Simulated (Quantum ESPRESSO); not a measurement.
# MgH$_{2}$: 7 runs along one coordinate

System: MgH$_{2}$ (Fm-3m, 3 atoms in the cell).
Method: Kohn-Sham DFT of a periodic cell, PBE, SSSP 1.3 efficiency PBE, no spin polarisation (Quantum ESPRESSO 7.5).

The 7 runs differ only in the geometry, by an even scaling of the cell at fixed fractional positions. The structure derives from a Materials Project entry.

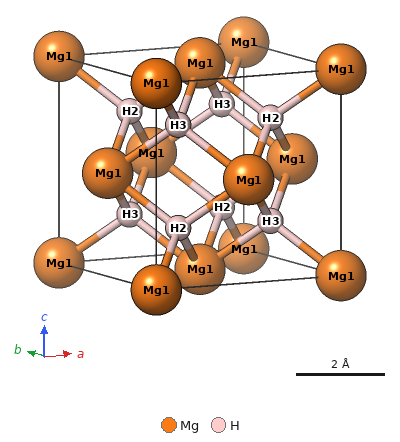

Figure 1. The structure of run 4 (ball-and-stick view of the cell 4 times as large as that of the calculation, set on its symmetry axes, seen slightly off an axis; atoms are numbered from 1 in the order of the input).

**The input of run 4**
```
&CONTROL
  calculation = 'scf'
  prefix = 'pwscf'
  outdir = './tmp'
  pseudo_dir = './pseudo'
  tprnfor = .true.
  tstress = .true.
  disk_io = 'low'
/
&SYSTEM
  ibrav = 0
  nat = 3
  ntyp = 2
  ecutwfc = 60
  ecutrho = 480
  nbnd = 7
  occupations = 'smearing'
  smearing = 'fd'
  degauss = 0.00367493
/
&ELECTRONS
  conv_thr = 6d-10
  electron_maxstep = 120
  mixing_beta = 0.5
/
ATOMIC_SPECIES
Mg    24.3050 Mg.pbe-n-kjpaw_psl.0.3.0.UPF
H      1.0080 H.pbe-rrkjus_psl.1.0.0.UPF
CELL_PARAMETERS angstrom
   0.0000000000    2.3810671667    2.3810671667
   2.3810671667    0.0000000000    2.3810671667
   2.3810671667    2.3810671667    0.0000000000
ATOMIC_POSITIONS crystal
Mg     0.0000000000    0.0000000000    0.0000000000
H      0.2500000000    0.2500000000    0.2500000000
H      0.7500000000    0.7500000000    0.7500000000
K_POINTS automatic
10 10 10 0 0 0
```

**File pp_density.in of run 4**
```
&INPUTPP
  prefix = 'pwscf'
  outdir = './tmp'
  filplot = 'density.dat'
  plot_num = 0
/
&PLOT
  nfile = 1
  filepp(1) = 'density.dat'
  iflag = 3
  output_format = 6
  fileout = 'density.cube'
/
```

**File pp_potential.in of run 4**
```
&INPUTPP
  prefix = 'pwscf'
  outdir = './tmp'
  filplot = 'potential.dat'
  plot_num = 11
/
&PLOT
  nfile = 1
  filepp(1) = 'potential.dat'
  iflag = 3
  output_format = 6
  fileout = 'potential.cube'
/
```

Command:
```bash
OMP_NUM_THREADS=1 pw.x -in pw.in > pw.out
OMP_NUM_THREADS=1 pp.x -in pp_density.in > pp_density.out
OMP_NUM_THREADS=1 pp.x -in pp_potential.in > pp_potential.out
```

Run 6 has the same physical settings and fractional positions; its lattice vectors (Å) are:
```
   0.000000    2.412401    2.412401
   2.412401    0.000000    2.412401
   2.412401    2.412401    0.000000
```

**Results, with one run withheld**

```tsv
run	volume per atom (Å³)	free energy per atom, from the lowest run given (meV)	pressure (GPa)
1	8.460	5.10	3.63
2	8.640	1.86	2.15
3	8.820	0.21	0.80
4	9.000	0.00	−0.43
5	9.180	1.11	−1.55
6	9.360	?	?
7	9.540	6.86	−3.52
```

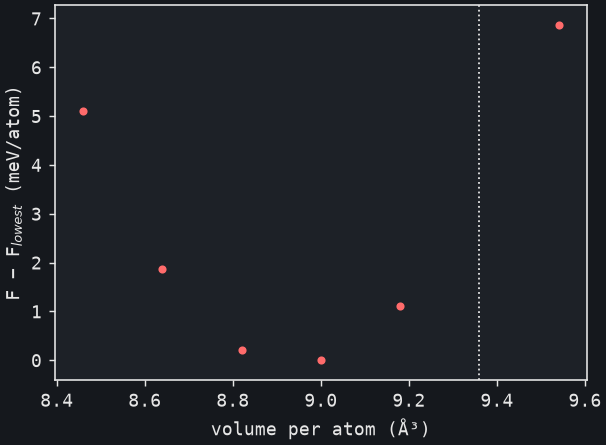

Figure 2. Free energy per atom of the runs given; the dotted line marks run 6.

Estimate the energy of run 6 from the others.

A cubic polynomial in V^(−2/3) (the Birch–Murnaghan form), fitted to the 6 runs given, misses them by under 0.01 meV per atom. With x = V^(−2/3) − 0.23235 Å⁻², it reads F = −0.082959 + 19.656 x + 70060 x² − 83154 x³ (meV per atom). At run 6 it gives 3.43 meV per atom, and the run itself gives 3.44. The slope of the fit gives a pressure −dF/dV of −2.57 GPa there, and the run prints −2.58 GPa. The fit has its minimum at 8.937 Å³ per atom, where V d²F/dV² gives 60.2 GPa: the bulk modulus at this level, since symmetry fixes the shape and the positions.

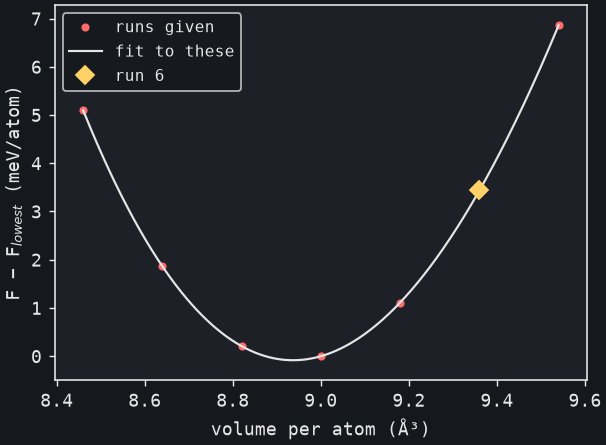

Figure 3. The fit and the withheld run.

**Some lines of the output (run 6)**
```
[...]
     unit-cell volume          =     189.4850 (a.u.)^3
     number of k points=    47  Fermi-Dirac smearing, width (Ry)=  0.0037
     total energy              =     -35.96296508 Ry
     total energy              =     -35.96415635 Ry
     total energy              =     -35.96573208 Ry
     total energy              =     -35.96596493 Ry
     total energy              =     -35.96596495 Ry
     total energy              =     -35.96596506 Ry
     the Fermi energy is     3.7018 ev
!    total energy              =     -35.96596506 Ry
     The total energy is F=E-TS. E is the sum of the following terms:
     Computing stress (Cartesian axis) and pressure
          total   stress  (Ry/bohr**3)                   (kbar)     P=      -25.79
```

Timing: 5 timed runs behind this (PBE single point; inputs of 3 atoms) took 5.7 to 7 s of wall time each (median 5.9 s), on one thread of Arm Neoverse V1. The hosts were shared, so the times are rough.
